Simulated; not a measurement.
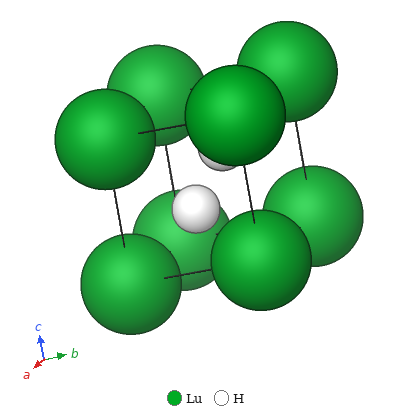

The figure gives a spheres-only picture of the atoms, viewed slightly off an axis. One simulation cell is outlined, and atoms on its boundary appear in each equivalent place.

All computed values are from the program, DFT, PAW plane waves, PBE. Settings: a 420 eV plane-wave basis, 12×12×12 k-points, Gaussian smearing of 0.047 eV, no spin polarisation.

How are the electrons shared out in a Bader analysis?

Lu +1.59 e; H -0.80 e.

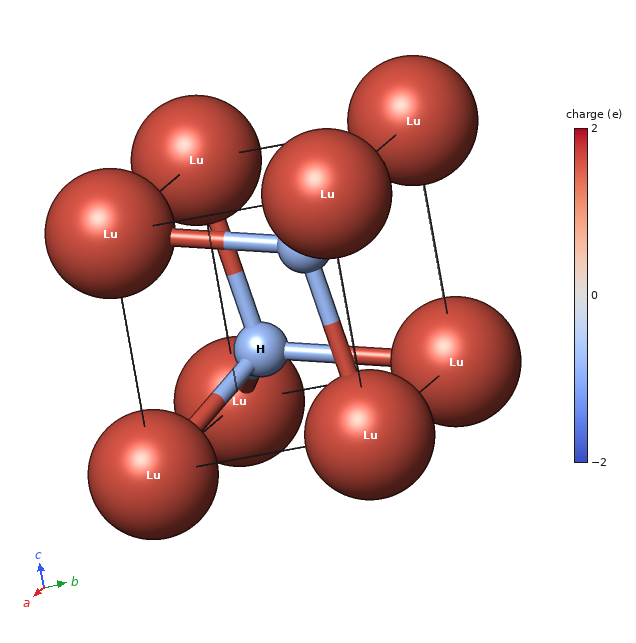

The atoms coloured by those charges.

Starting structure: a structure as deposited in the Crystallography Open Database, scaled to 98.7 % of the listed volume. The atoms were relaxed in a fixed cell with DFT, PAW plane waves, PBE.

Time and hardware: the run behind this (3 atoms in its input) took 9.4 s of wall time on 2 threads (processor not recorded). The program was a development build.
